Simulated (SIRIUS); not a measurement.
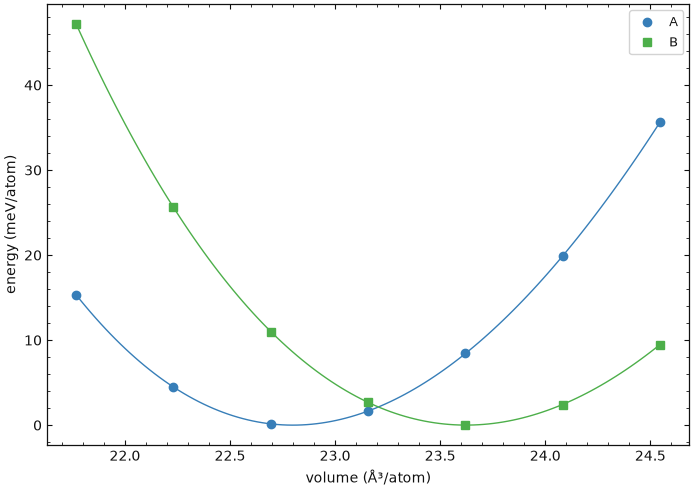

The figure compares two calculations of the energy against volume, each curve from its own zero. The first is for HfS₂, space group P-3m1 (No. 164).

The cell holds 3 atoms.

Method: all-electron LAPW DFT, no spin polarisation; energies at scaled volumes of the given cell, shape and fractions fixed, counted from the fit's minimum, third-order Birch-Murnaghan fit (SIRIUS 7.12.0). Level: PBE.

```json
{"setting": "k mesh", "value": "8×8×5"}
{"setting": "occupations", "value": "Fermi–Dirac"}
{"setting": "smearing width", "value": "0.05 eV"}
{"setting": "potentials", "value": "all electron FP LAPW"}
{"setting": "program settings", "value": "basis apw+lo standard, gk cutoff 3.71 1/bohr, pw cutoff 20 1/bohr"}
```

In the second, the level changes from PBE to PBEsol.

**Which of A and B is the second calculation, and what did the change do?**

A. The equilibrium volume falls from 23.62 to 22.80 Å³/atom (−3.5 %) and the bulk modulus rises from 90.0 to 97.1 GPa (+7.9 %).

For both, limits of the calculation: shape and atomic fractions are frozen while scaling, which makes layered, chain and framework solids too stiff.

V0 and the bulk modulus come from third-order Birch–Murnaghan fits.

Wall times with 3 atoms in the input: PBEsol equation of state, 12 min on one thread of AMD EPYC 9R45 (Zen 5); PBE equation of state, 20 min on one thread of Arm Neoverse V2. This isn't a like-for-like benchmark. The hosts were shared with other jobs.
